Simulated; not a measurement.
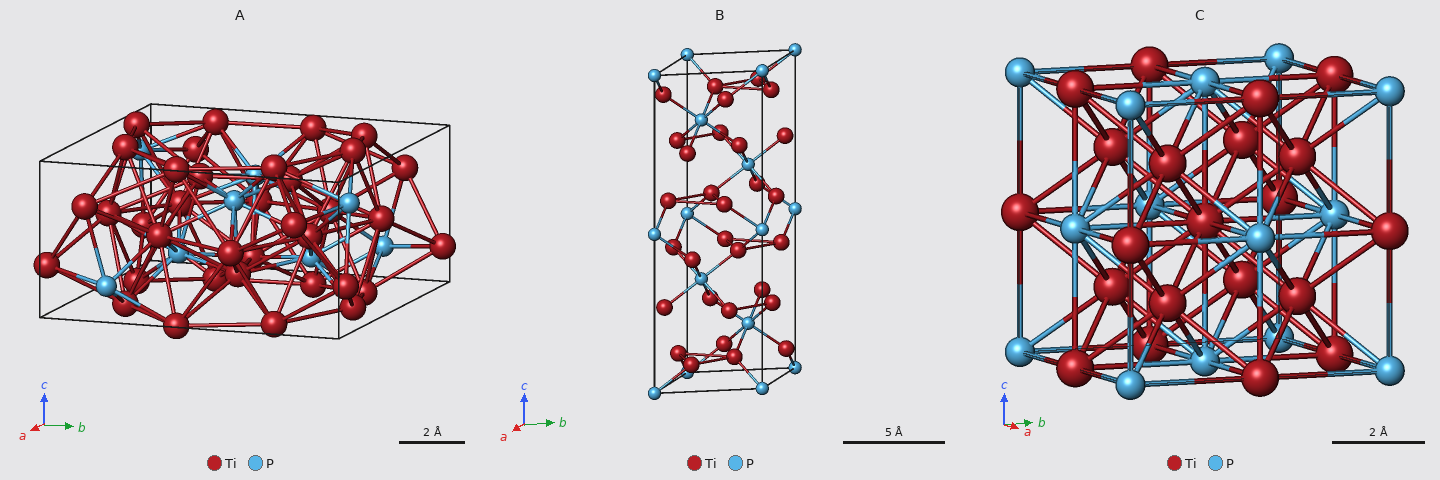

Three structures of Ti₃P, each relaxed to rest (conventional cells in solid outline, small ones repeated, each panel with its own scale). Method: DFT PBE, scalar-relativistic, plane waves, PAW, without spin polarisation.

### Name the structure in each panel.

A: 32 atoms a cell on a primitive tetragonal lattice, P4_2/n; B: 24 atoms a cell on a rhombohedral (trigonal R) lattice, R-3c; C: D0₃ (BiF₃ or Fe₃Al type), Fm-3m.

### Which of these is lowest in energy, and how far above it do the others lie?

A, then B (+456 meV/atom) and C (+530 meV/atom), energies at zero smearing.

### Collect the results in a table.

| panel | structure | E − E(lowest) (meV/atom) | volume (Å³/atom) | gap (eV) |
| --- | --- | --- | --- | --- |
| A | P4_2/n | 0 | 15.4 | metal |
| B | R-3c | 456 | 17.8 | metal |
| C | Fm-3m | 530 | 14.7 | metal |

Some of these may be structure types tried for this composition rather than known phases, and the most stable form need not be among them. Gaps are taken on the k-mesh or band path of each run.

Run times: 3 timed runs behind this (PBE cell relaxation; inputs of 4 to 32 atoms) needed 33 s to 5.9 min of wall time each, on 1 to 4 threads of various Arm Neoverse and Intel Xeon processors. The hosts were shared, and the program was a development build.
